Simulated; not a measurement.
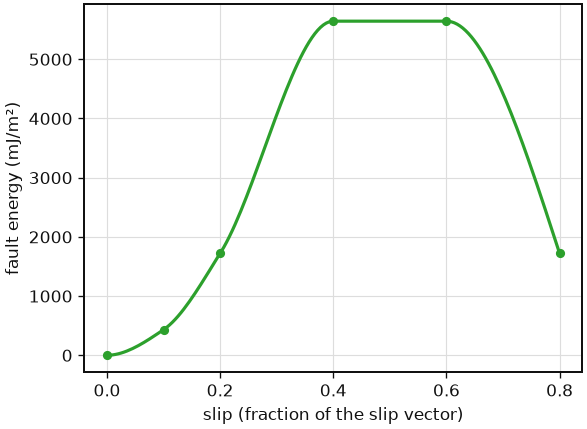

The figure shows the fault energy against slip.

Calculation: rigid slide of a crystal across a plane by tilting cell vector c, one fault a cell, unrelaxed, by plane-wave density functional theory with PAW datasets, free energies less that of the undisturbed cell, pressure positive in compression; scalar-relativistic. Level: PBE, no spin polarisation.

> For which of these solids was it computed?
A. HfN, Fm-3m (No. 225), 11.8 Å³/atom
B. LiNbO₃, R3c (No. 161), 10.9 Å³/atom
C. BaTiO₃, Pm-3m (No. 221), 13.0 Å³/atom

C, BaTiO₃: fault energy from 0.0 mJ/m² to 5643.7 mJ/m². The others give: LiNbO₃, fault energy from 0.0 mJ/m² to 25601.5 mJ/m²; HfN, fault energy from 0.0 mJ/m² to 8569.0 mJ/m².

For BaTiO₃, limits of the calculation: odd k mesh can miss points on the zone edge.

For HfN, limits of the calculation: atoms far too close at some points of the scan; no spin polarisation, a magnetic state may lie lower.

For LiNbO₃, limits of the calculation: atoms far too close at some points of the scan; odd k mesh can miss points on the zone edge.

Cost: 20 of the runs behind this (PBE single point; inputs of 6 to 20 atoms) took 13 s to 3.4 min of wall time each (median 20 s), on 2 threads of various Arm Neoverse and Intel Xeon processors. The hosts were shared, and the program was a development build.
